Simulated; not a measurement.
# Geometry relaxation of TlIn15P16 (charge −1) (part 2 of 4)

The same run, continued: TlIn15P16 (defect cell, 32 atoms in the cell, total charge −1); DFT PBE, scalar-relativistic, plane waves, PAW, spin-polarised; cutoff 420 eV, 2×2×2 k-mesh, Gaussian smearing of 0.02 eV, collinear spins. The structure derives from a Materials Project entry. It belongs to a series of runs on one base structure; here: Tl on a In site (a), charge -1, atoms relaxed at the host's cell.

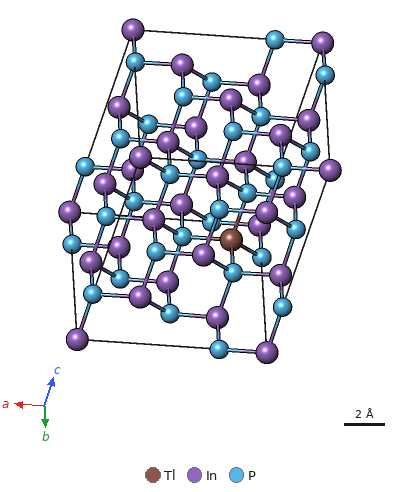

Figure 1. The geometry at step 2 of the log (ball-and-stick view of the cell of the calculation, seen at an oblique angle).

### What the program printed, continued
```
SCF iter   1: F=—  HF=-107508.785396 eV  |F-HF|=—  |Δ(HF+E_count)|=         —  Δρ=2.00e-2 (↑1.96e-2 ↓2.00e-2)  dr2=2.48e1  dr2_m=2.56e-2  M=0.500 μB ∫|m|=0.525 μB  β_m=0.30  ethr=3.10e-3  ⟨swp⟩=8.0  Hψ=2858  notcnv=0  defer=1
preconditioner: auto → Resta (q_TF=auto, 2.281 Å⁻¹)  ε∞=4.1  [insulator: Δε(μ)=0.056 eV  Ē_g=12.389 eV  σ=0.020 eV  W_gap=0.67  n_scr=176 (ndim 8)  ℏωp=21.7 eV  f_vac=0.000  D(μ)=19.36/eV (n_scr^D=134)  ε∞_Penn≈4.1]
spin=Collinear: Resta preconditioning applied to the charge; magnetization (m = ρ↑ − ρ↓) channel mixes plain (no charge-response kernel on spin).
SCF iter   2: F=—  HF=-107503.744343 eV  |F-HF|=—  |Δ(HF+E_count)|=    5.04e0  Δρ=1.34e-2 (↑1.29e-2 ↓1.34e-2)  dr2=9.14e0  dr2_m=1.85e-2  M=0.273 μB ∫|m|=0.292 μB  β_m=0.30  ethr=3.10e-3  ⟨swp⟩=2.5  Hψ=1178  notcnv=0  defer=88
preconditioner: auto → Kerker (q_TF=auto, 2.281 Å⁻¹)  [metal: Δε(μ)=0.015 eV  Ē_g=12.680 eV  σ=0.020 eV  W_gap=0.36  n_scr=176 (ndim 8)  ℏωp=21.7 eV  f_vac=0.000  D(μ)=33.58/eV (n_scr^D=248)]
spin=Collinear: Kerker preconditioning applied to the charge; magnetization (m = ρ↑ − ρ↓) channel mixes plain (no charge-response kernel on spin).
SCF iter   3: F=—  HF=-107501.561623 eV  |F-HF|=—  |Δ(HF+E_count)|=    2.18e0  Δρ=5.75e-3 (↑5.68e-3 ↓5.75e-3)  dr2=7.39e-1  dr2_m=9.80e-3  M=0.244 μB ∫|m|=0.259 μB  β_m=0.30  ethr=3.10e-3  ⟨swp⟩=4.0  Hψ=1403  notcnv=0  defer=88
SCF iter   4: F=—  HF=-107501.545064 eV  |F-HF|=—  |Δ(HF+E_count)|=   1.66e-2  Δρ=1.89e-3 (↑1.89e-3 ↓1.80e-3)  dr2=1.20e-1  dr2_m=5.24e-3  M=0.220 μB ∫|m|=0.232 μB  β_m=0.30  ethr=2.56e-4  ⟨swp⟩=3.0  Hψ=1326  notcnv=0  defer=88
SCF iter   5: F=—  HF=-107501.563170 eV  |F-HF|=—  |Δ(HF+E_count)|=   1.81e-2  Δρ=1.21e-3 (↑1.21e-3 ↓1.17e-3)  dr2=3.53e-2  dr2_m=2.83e-3  M=0.201 μB ∫|m|=0.212 μB  β_m=0.30  ethr=4.17e-5  ⟨swp⟩=3.2  Hψ=1256  notcnv=0  defer=88
SCF iter   6: F=—  HF=-107501.586574 eV  |F-HF|=—  |Δ(HF+E_count)|=   2.34e-2  Δρ=6.12e-4 (↑5.55e-4 ↓6.12e-4)  dr2=6.87e-3  dr2_m=1.54e-3  M=0.184 μB ∫|m|=0.194 μB  β_m=0.30  ethr=1.22e-5  ⟨swp⟩=3.8  Hψ=1311  notcnv=0  defer=88
SCF iter   7: F=—  HF=-107501.589202 eV  |F-HF|=—  |Δ(HF+E_count)|=   2.63e-3  Δρ=4.61e-4 (↑4.11e-4 ↓4.61e-4)  dr2=3.70e-3  dr2_m=8.51e-4  M=0.170 μB ∫|m|=0.178 μB  β_m=0.30  ethr=2.38e-6  ⟨swp⟩=2.0  Hψ=693  notcnv=0  defer=88
Mixer restart at iter 7: flushing history
spin-set hold released at iteration 7 (site moments contracting): the magnetisation degrees of freedom join the quasi-Newton model from the next iteration; the mixer history was flushed
SCF iter   8: F=—  HF=-107501.590018 eV  |F-HF|=—  |Δ(HF+E_count)|=   8.16e-4  Δρ=3.52e-4 (↑3.06e-4 ↓3.52e-4)  dr2=2.37e-3  dr2_m=4.76e-4  M=0.157 μB ∫|m|=0.165 μB  β_m=0.65  ethr=1.28e-6  ⟨swp⟩=1.2  Hψ=643  notcnv=0  defer=88
preconditioner: auto → Resta (q_TF=auto, 2.281 Å⁻¹)  ε∞=3.8  [insulator: Δε(μ)=0.207 eV  Ē_g=13.047 eV  σ=0.020 eV  W_gap=0.56  n_scr=176 (ndim 8)  ℏωp=21.7 eV  f_vac=0.012  D(μ)=36.95/eV (n_scr^D=320)  ε∞_Penn≈3.8]
spin=Collinear: Resta preconditioning applied to the charge; magnetization (m = ρ↑ − ρ↓) channel mixes plain (no charge-response kernel on spin).
SCF iter   9: F=—  HF=-107501.592132 eV  |F-HF|=—  |Δ(HF+E_count)|=   2.11e-3  Δρ=7.29e-5 (↑5.67e-5 ↓7.29e-5)  dr2=1.94e-4  dr2_m=9.20e-6  M=0.106 μB ∫|m|=0.111 μB  β_m=0.82  ethr=8.20e-7  ⟨swp⟩=3.0  Hψ=1455  notcnv=0  defer=88
SCF iter  10: F=—  HF=-107501.592460 eV  |F-HF|=—  |Δ(HF+E_count)|=   3.29e-4  Δρ=2.79e-5 (↑2.14e-5 ↓2.79e-5)  dr2=2.73e-5  dr2_m=2.32e-6  M=0.076 μB ∫|m|=0.080 μB  β_m=0.89  ethr=6.72e-8  ⟨swp⟩=2.5  Hψ=936  notcnv=0  defer=88
SCF iter  11: F=—  HF=-107501.592494 eV  |F-HF|=—  |Δ(HF+E_count)|=   3.40e-5  Δρ=1.59e-5 (↑1.59e-5 ↓1.20e-5)  dr2=3.53e-6  dr2_m=1.24e-6  M=0.057 μB ∫|m|=0.060 μB  β_m=0.95  ethr=5.41e-9  ⟨swp⟩=21.2  Hψ=6982  notcnv=0
SCF iter  12: F=—  HF=-107501.592500 eV  |F-HF|=—  |Δ(HF+E_count)|=   5.61e-6  Δρ=1.02e-5 (↑1.02e-5 ↓9.07e-6)  dr2=3.47e-7  dr2_m=6.85e-7  M=0.044 μB ∫|m|=0.046 μB  β_m=0.97  ethr=1.22e-9  ⟨swp⟩=12.8  Hψ=5304  notcnv=0
SCF iter  13: F=—  HF=-107501.592504 eV  |F-HF|=—  |Δ(HF+E_count)|=   3.45e-6  Δρ=7.02e-6 (↑6.69e-6 ↓7.02e-6)  dr2=5.61e-8  dr2_m=3.58e-7  M=0.032 μB ∫|m|=0.033 μB  β_m=0.99  ethr=1.20e-10  ⟨swp⟩=10.2  Hψ=4603  notcnv=0
SCF iter  14: F=-107501.592507 eV  HF=-107501.592507 eV  |F-HF|=6.13e-8  |Δ(HF+E_count)|=   3.54e-6  Δρ=2.06e-6 (↑2.06e-6 ↓2.01e-6)  dr2=3.52e-8  dr2_m=2.76e-8  M=0.008 μB ∫|m|=0.008 μB  ethr=1.94e-11  ⟨swp⟩=11.8  Hψ=5206  notcnv=0
WARN: the starting moments were not kept: the SCF closed with an absolute magnetisation of 8.4e-3 μB, where they sum to 1 μB in size (5 sites). That is at most 0.1 of that sum. Measured as dr2_m measures the in/out step, that magnetisation stands 3.5e-7 eV from none, at or under the dr2_threshold of 1.6e-5 eV: it is no larger than a step whose dr2_m would equal this threshold. The system may hold no moment; this SCF shows only that its start led to no more than that. To try another start: raise the starting moments (crystal.atoms[].spin, magnetization.per_species, magnetization.initial_magnetization, or on a non-collinear deck that types none of these the spinor_matrix: blocks that start its atoms; where the total moment is fixed, keep their sum and leave initial_magnetization as it is; typed ones take the place of any that the run laid by itself, positive ones on a crystal's lanthanoids without a Hubbard term where scf.initial_density.shell_occupations: [] is typed) or, if the notice of its spin-set hold's release reads "site moments contracting" or "site moments show no strong build", lengthen the hold (scf.mixing.spin_hold: { on: { confirm: 4 } }). Each may lead to a state that holds a moment. A second SCF, from the converged charge density, with the starting moments and any scf.initial_density.shell_occupations laid on it anew, would have followed, and was not run: the deck does not ask for one (magnetization.retry_lost_moments is false, the default). To let it run, set magnetization.retry_lost_moments: true and run the deck again, where that key's refused combinations let it; where memory then withholds it, that run's warning says so.
SCF 1 converged in 14 iterations: F = -107501.592507 eV  dr2 = 3.52e-8
  greatest PAW one-centre occupation: 0.981 electrons in one spin orbital (limit 2), on the In atom at site 6 (counted from 0), in its partial waves of l = 2
relax step   1: F+E_penalty+E_count = -107501.59250714 eV  Δ(F+E_penalty+E_count) = +0.000e0 eV  max|allowed force component| = 8.513e-2 eV/Å  Δτ_max = 0.0000 Å  (14 SCF iters, dr2 threshold 1.56e-5 eV, accepted)
Initial density: handed on by an earlier stage of this run
Starting moments: Σ|m| = 1 μB on 5 of 32 sites; this step starts from the density that it was given
Initial wavefunctions: those handed on with the density
iter 1 solved again at ethr=2.86e-6 eV; its pass at ethr=3.10e-3 eV (dr2=8.27e-3 eV) is discarded
SCF iter   1: F=—  HF=-107501.602527 eV  |F-HF|=—  |Δ(HF+E_count)|=         —  Δρ=5.53e-4 (↑5.36e-4 ↓5.53e-4)  dr2=8.86e-3  dr2_m=2.06e-5  M=0.010 μB ∫|m|=0.014 μB  β_m=0.30  ethr=2.86e-6  ⟨swp⟩=3.0  Hψ=2234  notcnv=0  defer=88
preconditioner: auto → Resta (q_TF=auto, 2.281 Å⁻¹)  ε∞=3.8  [insulator: Δε(μ)=0.276 eV  Ē_g=13.043 eV  σ=0.020 eV  W_gap=0.66  n_scr=176 (ndim 8)  ℏωp=21.7 eV  f_vac=0.016  D(μ)=38.56/eV (n_scr^D=320)  ε∞_Penn≈3.8]
spin=Collinear: Resta preconditioning applied to the charge; magnetization (m = ρ↑ − ρ↓) channel mixes plain (no charge-response kernel on spin).
SCF iter   2: F=—  HF=-107501.601561 eV  |F-HF|=—  |Δ(HF+E_count)|=   9.66e-4  Δρ=4.00e-4 (↑3.88e-4 ↓4.00e-4)  dr2=4.36e-3  dr2_m=1.15e-5  M=0.009 μB ∫|m|=0.013 μB  β_m=0.65  ethr=2.86e-6  ⟨swp⟩=1.0  Hψ=620  notcnv=0  defer=88
SCF iter   3: F=—  HF=-107501.600910 eV  |F-HF|=—  |Δ(HF+E_count)|=   6.51e-4  Δρ=4.63e-5 (↑4.63e-5 ↓4.41e-5)  dr2=5.42e-5  dr2_m=2.75e-7  M=0.007 μB ∫|m|=0.008 μB  β_m=0.72  ethr=1.51e-6  ⟨swp⟩=2.0  Hψ=853  notcnv=0  defer=88
SCF iter   4: F=—  HF=-107501.600704 eV  |F-HF|=—  |Δ(HF+E_count)|=   2.06e-4  Δρ=1.20e-5 (↑1.20e-5 ↓1.17e-5)  dr2=6.16e-6  dr2_m=3.48e-8  M=0.006 μB ∫|m|=0.006 μB  β_m=0.77  ethr=1.88e-8  ⟨swp⟩=3.0  Hψ=1274  notcnv=0  defer=88
SCF iter   5: F=—  HF=-107501.600706 eV  |F-HF|=—  |Δ(HF+E_count)|=   2.36e-6  Δρ=4.09e-6 (↑4.09e-6 ↓3.89e-6)  dr2=7.64e-7  dr2_m=9.24e-9  M=0.005 μB ∫|m|=0.005 μB  β_m=0.86  ethr=2.13e-9  ⟨swp⟩=2.8  Hψ=993  notcnv=0  defer=88
iter 6 did not close the SCF: its close was put off for a magnetic moment that had not settled (scf_convergence_deferred on its scf_iter line)
SCF iter   6: F=-107501.600707 eV  HF=-107501.600707 eV  |F-HF|=6.76e-8  |Δ(HF+E_count)|=   4.92e-7  Δρ=1.53e-6 (↑1.53e-6 ↓1.41e-6)  dr2=6.79e-8  dr2_m=4.95e-9  M=0.004 μB ∫|m|=0.004 μB  β_m=0.93  ethr=3.46e-11  ⟨swp⟩=19.2  Hψ=5547  notcnv=0
iter 7 did not close the SCF: its close was put off for a magnetic moment that had not settled (scf_convergence_deferred on its scf_iter line)
SCF iter   7: F=-107501.600707 eV  HF=-107501.600707 eV  |F-HF|=9.28e-9  |Δ(HF+E_count)|=   9.80e-8  Δρ=6.82e-7 (↑6.59e-7 ↓6.82e-7)  dr2=4.89e-9  dr2_m=2.78e-9  M=0.003 μB ∫|m|=0.003 μB  β_m=0.96  ethr=2.35e-11  ⟨swp⟩=7.0  Hψ=4092  notcnv=0
iter 8 did not close the SCF: its close was put off for a magnetic moment that had not settled (scf_convergence_deferred on its scf_iter line)
SCF iter   8: F=-107501.600707 eV  HF=-107501.600707 eV  |F-HF|=3.23e-9  |Δ(HF+E_count)|=   1.90e-8  Δρ=4.72e-7 (↑4.72e-7 ↓4.58e-7)  dr2=6.16e-10  dr2_m=1.55e-9  M=0.002 μB ∫|m|=0.002 μB  β_m=0.98  ethr=1.69e-12  ⟨swp⟩=6.0  Hψ=4024  notcnv=0
iter 9 did not close the SCF: its close was put off for a magnetic moment that had not settled (scf_convergence_deferred on its scf_iter line)
SCF iter   9: F=-107501.600707 eV  HF=-107501.600707 eV  |F-HF|=1.54e-9  |Δ(HF+E_count)|=   9.14e-9  Δρ=3.20e-7 (↑3.15e-7 ↓3.20e-7)  dr2=1.78e-10  dr2_m=7.49e-10  M=0.002 μB ∫|m|=0.002 μB  β_m=0.99  ethr=1.00e-12  ⟨swp⟩=6.0  Hψ=3593  notcnv=0
SCF iter  10: F=-107501.600707 eV  HF=-107501.600707 eV  |F-HF|=5.97e-10  |Δ(HF+E_count)|=   5.63e-9  Δρ=1.81e-7 (↑1.81e-7 ↓1.81e-7)  dr2=9.53e-11  dr2_m=2.37e-10  M=0.001 μB ∫|m|=0.001 μB  ethr=1.00e-12  ⟨swp⟩=5.8  Hψ=3567  notcnv=0
the starting moments were not kept: the SCF closed with an absolute magnetisation of 8.9e-4 μB, where they sum to 1 μB in size (5 sites). That is at most 0.1 of that sum. Measured as dr2_m measures the in/out step, that magnetisation stands 3.9e-9 eV from none, at or under the dr2_threshold of 1.0e-7 eV: it is no larger than a step whose dr2_m would equal this threshold.
SCF 2 converged in 10 iterations: F = -107501.600707 eV  dr2 = 9.53e-11
  greatest PAW one-centre occupation: 0.981 electrons in one spin orbital (limit 2), on the In atom at site 14 (counted from 0), in its partial waves of l = 2
relax step   2: F+E_penalty+E_count = -107501.60070689 eV  Δ(F+E_penalty+E_count) = -8.200e-3 eV  max|allowed force component| = 2.405e-2 eV/Å  Δτ_max = 0.0275 Å  (10 SCF iters, accepted)
SCF converged after 10 iterations
Magnetization: 0.0009 μB (144.5004 up, 144.4996 down)
Absolute magnetization: 0.0009 μB (∫|ρ↑−ρ↓|, with the PAW one-centre terms)
Spin contamination: 0.0000 ħ² per cell (⟨S²⟩ above its minimum at these occupations)
Per-site moments (μB) at R_I (Å): [(1.1387231626200744e-6, 1.095121091083486), (1.1838475690498533e-5, 1.0569721948677007), (1.183847569062099e-5, 1.0569721948677007), (1.1838475690574822e-5, 1.0569721948677007), (1.1838475690520834e-5, 1.056972194867701), (1.3117535498861415e-5, 1.061251682816088), (1.1838475690450696e-5, 1.0569721948677004), (1.1838475690649979e-5, 1.0569721948677007), (1.3117535498863949e-5, 1.0612516828160874), (1.1838475690483862e-5, 1.0569721948677007), (1.3117535498862687e-5, 1.0612516828160874), (1.1838475690490217e-5, 1.0569721948677), (1.1838475690659957e-5, 1.056972194867701), (1.1838475690644047e-5, 1.0569721948677002), (1.1838475690596098e-5, 1.0569721948677007), (1.1838475690612247e-5, 1.0569721948677002), (9.600103426945659e-6, 1.0569721948677002), (1.4697646254128377e-5, 1.0612516828160883), (9.600103426664168e-6, 1.0569721948677002), (9.600103426666175e-6, 1.0569721948677007), (1.4697646253840281e-5, 1.0612516828160887), (1.469764625411637e-5, 1.061251682816088), (1.4697646254083984e-5, 1.061251682816088), (1.46976462538645e-5, 1.0612516828160887), (1.4697646253971998e-5, 1.0612516828160883), (1.4697646253991639e-5, 1.061251682816088), (1.4697646253972059e-5, 1.0612516828160885), (9.60010342680139e-6, 1.0569721948677), (1.4697646253866825e-5, 1.0612516828160887), (1.4697646253856574e-5, 1.0612516828160874), (1.469764625386249e-5, 1.0612516828160874), (1.4697646253883066e-5, 1.0612516828160887)]
Free energy (F): -107501.600707 eV
Harris-Foulkes:  -107501.600707 eV  (|F-HF|=5.97e-10)
Internal energy: -107501.592994 eV  (E = F + TS)
E sigma→0 (E₀):  -107501.596850 eV
Entropy (-TS):   -0.007713 eV (-0.241 meV/atom)
Fermi energy:    8.057246 eV
--- Per-component energies (eV) ---
  E_band       = -928.764936
  E_kinetic    = 5102.656440
  E_local      = -22600.012462  (includes V_loc(G=0)·N_el)
  E_nonlocal   = 6373.972711
  E_hartree    = 8880.964332
  E_xc         = -4441.665673
  E_vxc        = -2601.271035  (∫ρ·V_xc dr)
  E_paw        = -81612.333875  (= ΣΔE_a)
  E_vpaw       = -4966.039612  (= ΣTr[D̂ρ^β])
  E_aug_tail   = 0.000463  (compensation charges beyond the density's cutoff)
  E_ewald      = -19205.174930
  E_smearing   = -0.007713  (= −TS)
  E_closure    = -0.000000  (closes the sum)
  E_deformation_potential = -12.469533  (in the stress; not in F)
  Σ components = -107501.600707   (vs F -107501.600707, Δ=0.00e0)
--- Forces (eV/Å), atoms counted from 1 ---
  atom   1  Tl     0.00000000    -0.00000000    -0.00000000
  atom   2  In     0.00723141     0.00723141     0.00061309
  atom   3  In    -0.00723141    -0.00061309     0.00723141
  atom   4  In     0.00061309     0.00723141     0.00723141
  atom   5  In    -0.00723141     0.00061309    -0.00723141
  atom   6  In    -0.00000000     0.00000000     0.00000000
  atom   7  In    -0.00723141    -0.00723141     0.00061309
  atom   8  In     0.00723141    -0.00061309    -0.00723141
  atom   9  In    -0.00000000     0.00000000     0.00000000
  atom  10  In     0.00723141    -0.00723141    -0.00061309
  atom  11  In     0.00000000     0.00000000    -0.00000000
  atom  12  In    -0.00723141     0.00723141    -0.00061309
  atom  13  In    -0.00061309     0.00723141    -0.00723141
  atom  14  In    -0.00061309    -0.00723141     0.00723141
  atom  15  In     0.00723141     0.00061309     0.00723141
  atom  16  In     0.00061309    -0.00723141    -0.00723141
  atom  17  P     -0.02404796     0.02404796     0.02404796
  atom  18  P      0.02329606     0.01231823    -0.01231823
  atom  19  P      0.02404796     0.02404796    -0.02404796
  atom  20  P     -0.02404796    -0.02404796    -0.02404796
  atom  21  P     -0.01231823    -0.01231823    -0.02329606
  atom  22  P      0.01231823    -0.01231823     0.02329606
  atom  23  P     -0.01231823    -0.02329606    -0.01231823
  atom  24  P     -0.01231823     0.02329606     0.01231823
  atom  25  P      0.01231823     0.02329606    -0.01231823
  atom  26  P     -0.01231823     0.01231823     0.02329606
  atom  27  P     -0.02329606    -0.01231823    -0.01231823
  atom  28  P      0.02404796    -0.02404796     0.02404796
  atom  29  P      0.01231823     0.01231823    -0.02329606
  atom  30  P      0.01231823    -0.02329606     0.01231823
  atom  31  P      0.02329606    -0.01231823     0.01231823
  atom  32  P     -0.02329606     0.01231823     0.01231823
  max |Σ_I F_I| component: 2.43e-17 eV/Å
--- Charged-cell corrections in eV (Makov–Payne, q = -1.000 e, ε = 15.079) ---
  F (periodic)     = -107501.600707  (uncorrected; the corrections below are reported, never added to it)
  E_corr1          = +0.145776  (monopole, q²α_M/2εL)
  F Makov-Payne    = -107501.454931  (F + E_corr1; no measured alignment; for a localised charge, not one spread in a band: unchecked)
  no potential alignment in this run, which stands beside a crystal: run the host's input off dft write-host-input, and read the two finished runs by dft place-levels (neither reads a slab, a wire or a sheet, whose cell leaves a vacuum)
--- Band table (eV) ---
```

The PBE relaxation behind this (32 atoms in its input) needed 54 s (wall time) on 4 threads of Intel Xeon 6975P-C (Granite Rapids), with a peak memory of 3 GiB. Command: `dft run input.yaml --threads 4 --pin off --max-ram 6144MiB --backend cpu --events-out ev --progress --plain --runs-dir out`. The machine was shared, and the program was a development build.
